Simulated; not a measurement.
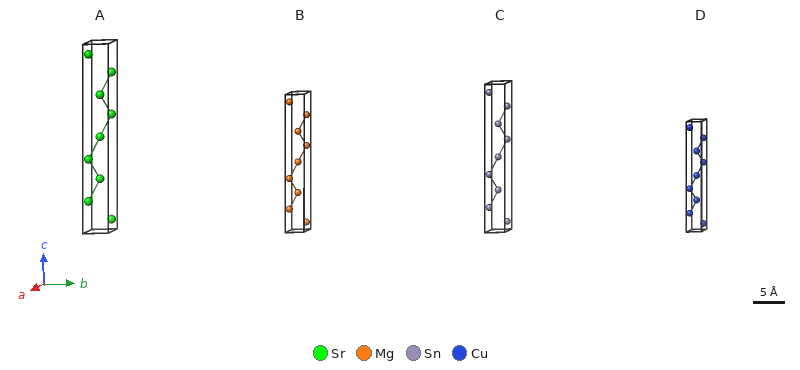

One structure type (space group C2/m for the parent) with different elements on its sites, each relaxed in cell and atoms to zero pressure (within 0.1 GPa). A ball-and-stick model of the conventional cell (3 times the calculation's cell), seen slightly off an axis. Lengths and directions refer to the drawn axes.

Computed with DFT r2SCAN, scalar-relativistic, plane waves, PAW. (plane-wave cutoff 500 eV; occupations gaussian; smearing width 0.1 eV; no spin polarisation) The k-mesh is chosen for each cell (12×12×4, 16×16×6, 14×14×6, 18×18×8).

> Give the formulas, and rank the crystals by volume per atom, smallest first.

D = Cu (11.4 Å³), B = Mg (22.6 Å³), C = Sn (27.2 Å³), A = Sr (57.0 Å³).

> Which have a band gap?

Sr: metallic; Mg: metallic; Sn: metallic; Cu: metallic.

Time and hardware: 4 of the runs behind this (r2SCAN cell relaxation; inputs of 3 atoms) took 1.7 to 3.6 min of wall time each, on 1 to 2 threads (processor not recorded). The program was a development build.
